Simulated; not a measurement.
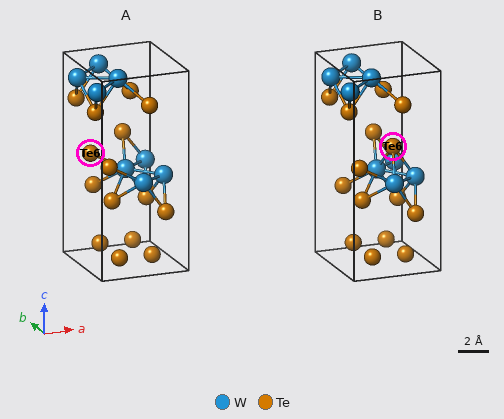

The two relaxed end points of a path for a defect cell of composition Te₁₅W₈ with a Te vacancy (23 atoms in the cell). The picture is a ball-and-stick view of the simulation cell (origin moved), seen from a free direction. The moving atom is ringed, with any periodic copies. Bonds to atoms that aren't drawn are left out.

Computed with DFT, PAW plane waves, PBE.

Settings: plane-wave cutoff 420 eV; k-point mesh 2 × 2 × 1; Fermi-Dirac smearing 0.05 eV; 5 movable images; climbing image; force threshold 0.1 eV/Å; iteration limit 40.

Start:
```xyz
23
Lattice="6.2726 0.0000 0.0000 0.0000 6.9816 0.0000 0.0000 0.0000 14.0491" Properties=species:S:1:pos:R:3 pbc="T T T"
W     3.4806    0.0152   13.8201
W     2.8057    1.7465    6.8750
W     5.7015    1.7447   14.0051
W     0.6182    6.8694    7.0364
Te    1.8882    1.7418    1.3339
Te    4.3862    6.9011    8.4081
Te    2.1790    0.0034    4.8400
Te    4.0808    1.7412   11.7976
Te    5.3127    1.7386    5.5474
Te    1.0101    6.9688   12.4488
Te    5.1053    0.0025    1.9759
Te    1.1601    1.7401    9.0221
W     3.4803    3.4674   13.8210
W     2.7189    5.2214    6.8627
W     5.6936    5.2292   14.0250
W     0.6176    3.5904    7.0326
Te    1.8965    5.2318    1.3291
Te    4.3908    3.5631    8.4141
Te    2.1769    3.4754    4.8314
Te    4.0676    5.2318   11.8274
Te    5.2711    5.2296    5.4483
Te    1.0119    3.4954   12.4451
Te    5.1056    3.4805    1.9796
```

End:
```
CELL_PARAMETERS angstrom
6.27265 0.00000 0.00000
0.00000 6.98159 0.00000
0.00000 0.00000 14.04906
ATOMIC_POSITIONS crystal
W 0.57045 0.99915 0.98633
W 0.42202 0.26278 0.48148
W 0.92319 0.25303 0.00058
W 0.09583 0.99776 0.49746
Te 0.31861 0.24968 0.09639
Te 0.17424 0.75327 0.64212
Te 0.33985 0.99932 0.34093
Te 0.66725 0.24816 0.84300
Te 0.82101 0.24482 0.39263
Te 0.17348 0.99912 0.89135
Te 0.82803 0.99919 0.14268
Te 0.17095 0.24535 0.64157
W 0.56948 0.49918 0.98564
W 0.42317 0.73569 0.48141
W 0.92325 0.74519 0.00064
W 0.08034 0.50055 0.49836
Te 0.31866 0.74863 0.09643
Te 0.67651 0.49921 0.59652
Te 0.32247 0.49929 0.33643
Te 0.66752 0.75016 0.84301
Te 0.82184 0.75334 0.39138
Te 0.17518 0.49913 0.88812
Te 0.82535 0.49903 0.14454
```

**What barrier does the band find between them, and by what path?**

The highest point, image 3, lies 1.33 eV above the start and 1.92 eV above the end; the end is at −0.59 eV relative to the start. It is a vacancy jump: a nearby atom moves into the empty site and leaves its own site empty. A Te atom travels furthest, 3.46 Å from end to end, roughly along [2 −1 0], on a path that bends up to 0.28 Å away from the straight line. At the highest image its nearest neighbour (W) is 2.62 Å away, against 2.83 Å at the start, and the surrounding atoms stand up to 0.42 Å off the mean of their end positions. The band converged in 13 iterations. The largest component of the band force went from 11 to 0.035 eV/Å. The climbing image converged on the top of the path. Its curvatures weren't checked. The force threshold of 0.1 eV/Å is loose, so the barrier is approximate.

Energies of the converged images:

```tsv
image	path (Å)	E (eV)
0	0.00	0.000
1	0.93	0.019
2	1.86	0.689
3	2.80	1.334
4	3.76	0.422
5	4.72	-0.550
6	5.67	-0.585
```

The geometry at the top of the path:

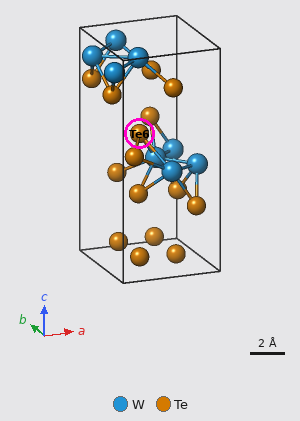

Limits of the set-up: the k-point mesh is coarse for a cell with partly filled bands; the periodic images lie only 6.3 Å apart, so the values are limited by the cell's size.

Cost: 12 min on 4 threads of Arm Neoverse V2, with other jobs on the host, peak memory 3.6 GiB.
